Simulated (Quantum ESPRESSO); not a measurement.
## A series of single points on HfO2

System: HfO2 (Pca2₁, 12 atoms in the cell).
Method: Kohn-Sham DFT of a periodic cell, PBEsol, GBRV 1.5 PBEsol, no spin polarisation (Quantum ESPRESSO 7.5).

The 7 runs differ only in the geometry, by an even scaling of the cell at fixed fractional positions. The structure derives from a Materials Project entry.

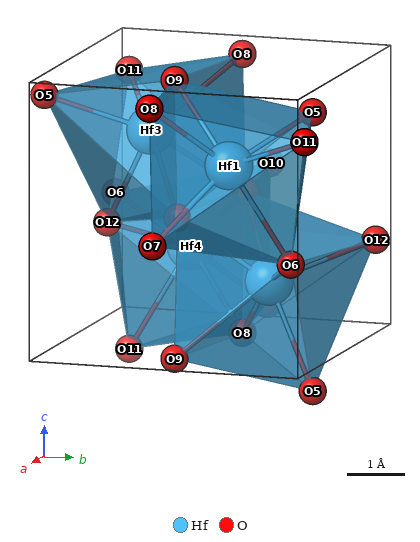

Figure 1. The structure of run 4 (polyhedral view of the cell of the calculation, seen slightly off an axis; polyhedra are completed across the faces of the cell; atoms are numbered from 1 in the order of the input). An atom can appear more than once, as a periodic image.

### Input of run 4
```
&CONTROL
  calculation = 'scf'
  prefix = 'pwscf'
  outdir = './tmp'
  pseudo_dir = './pseudo'
  tstress = .true.
  disk_io = 'nowf'
/
&SYSTEM
  ibrav = 0
  nat = 12
  ntyp = 2
  ecutwfc = 45
  ecutrho = 360
  nbnd = 62
  occupations = 'smearing'
  smearing = 'fd'
  degauss = 0.00367493
/
&ELECTRONS
  conv_thr = 2.4d-09
  electron_maxstep = 120
  mixing_beta = 0.5
/
ATOMIC_SPECIES
Hf   178.4900 hf_pbesol_v1.uspp.F.UPF
O     15.9990 o_pbesol_v1.2.uspp.F.UPF
CELL_PARAMETERS angstrom
   5.2194633600    0.0000000000    0.0000000000
   0.0000000000    5.0047636900    0.0000000000
   0.0000000000    0.0000000000    5.0326850500
ATOMIC_POSITIONS crystal
Hf     0.9669940000    0.7325208200    0.7414403500
Hf     0.5330060000    0.7325208200    0.2414403500
Hf     0.4669940000    0.2674791800    0.7414403500
Hf     0.0330060000    0.2674791800    0.2414403500
O      0.6321274500    0.9286454000    0.8792672600
O      0.8678725500    0.9286454000    0.3792672600
O      0.2339485200    0.5398830500    0.4922923900
O      0.2660514800    0.5398830500    0.9922923900
O      0.7660514800    0.4601169500    0.9922923900
O      0.7339485200    0.4601169500    0.4922923900
O      0.1321274500    0.0713546000    0.8792672600
O      0.3678725500    0.0713546000    0.3792672600
K_POINTS automatic
4 5 4 0 0 0
```

Command:
```bash
OMP_NUM_THREADS=1 mpirun -n 2 pw.x -nk 2 -in pw.in > pw.out
```

Run 6 differs from it as follows:
```diff
-   5.2194633600    0.0000000000    0.0000000000
-   0.0000000000    5.0047636900    0.0000000000
-   0.0000000000    0.0000000000    5.0326850500
+   5.2881483861    0.0000000000    0.0000000000
+   0.0000000000    5.0706233964    0.0000000000
+   0.0000000000    0.0000000000    5.0989121849
```

### Results, with one run withheld

| run | volume per atom (Å³) | free energy per atom, from the lowest run given (meV) | pressure (GPa) | gap on the mesh (eV) |
| --- | --- | --- | --- | --- |
| 1 | 10.298 | 37.07 | 18.56 | 4.66 |
| 2 | 10.517 | 16.07 | 11.67 | 4.59 |
| 3 | 10.736 | 4.01 | 5.47 | 4.51 |
| 4 | 10.955 | 0.00 | −0.11 | 4.44 |
| 5 | 11.175 | 3.27 | −5.13 | 4.37 |
| 6 | 11.394 | ? | ? | ? |
| 7 | 11.613 | 28.70 | −13.71 | 4.23 |

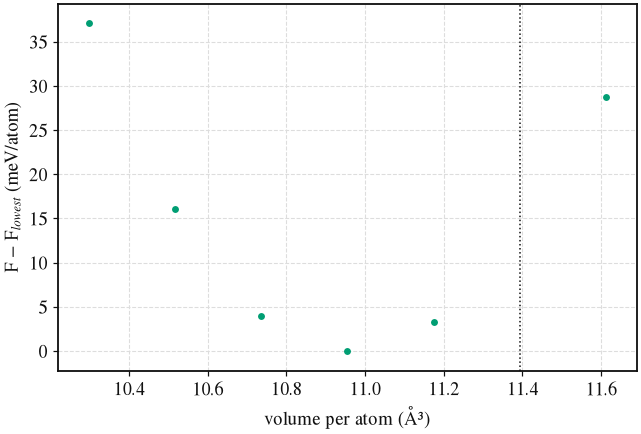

Figure 2. Free energy per atom of the runs given; the dotted line marks run 6.

Fit the runs given and predict run 6.

A cubic polynomial in V^(−2/3) (the Birch–Murnaghan form), fitted to the 6 runs given, misses them by under 0.01 meV per atom. With x = V^(−2/3) − 0.20381 Å⁻², it reads F = 0.68086 + 1163.3 x + 4.9601e+05 x² + 3.2535e+05 x³ (meV per atom). At run 6 it gives 13.05 meV per atom, and the run itself gives 13.03. The slope of the fit gives a pressure −dF/dV of −9.38 GPa there, and the run prints −9.65 GPa. The two needn't agree exactly: the fit is approximate, and the printed stress is taken on a finite basis. The fit has its minimum at 10.963 Å³ per atom, where V d²F/dV² gives 264 GPa. Cell shape and fractional positions are held, so this is the stiffness under even scaling; the relaxed bulk modulus wasn't computed. The gap on the mesh goes, without turning, from 4.66 eV in run 1 to 4.23 eV in run 7; run 6 has 4.30 eV. These are gaps of this functional on this mesh, which can miss the band edges; they aren't the measured gap.

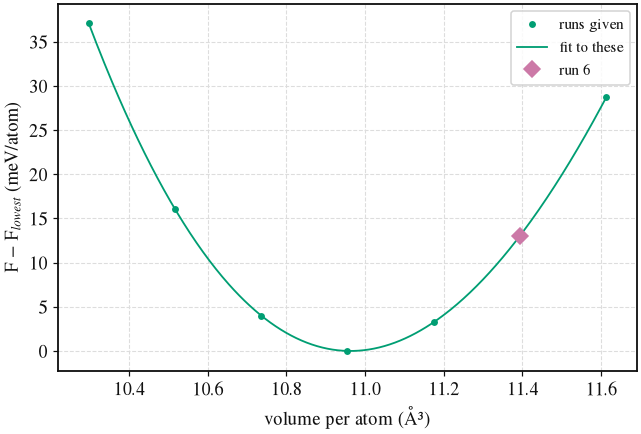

Figure 3. The fit and the withheld run.

### Some lines of the output (run 6)
```
[...]
     total energy              =    -893.33325273 Ry
     total energy              =    -893.84820298 Ry
     total energy              =    -893.94478916 Ry
     total energy              =    -893.95594818 Ry
     total energy              =    -893.95627780 Ry
     total energy              =    -893.95631507 Ry
     total energy              =    -893.95632769 Ry
     total energy              =    -893.95632832 Ry
     total energy              =    -893.95632838 Ry
     the Fermi energy is    13.2673 ev
!    total energy              =    -893.95632838 Ry
     The total energy is F=E-TS. E is the sum of the following terms:
     Computing stress (Cartesian axis) and pressure
          total   stress  (Ry/bohr**3)                   (kbar)     P=      -96.46
```

Notes on the run: negative rho. Spin–orbit coupling is left out, which matters for Hf.

Time and hardware: 7 timed runs behind this (PBEsol single point; inputs of 12 atoms) took 1.8 to 2.5 min of wall time each (median 2.2 min), on 2 MPI ranks of Arm Neoverse V1. The hosts were shared, so the times are rough.
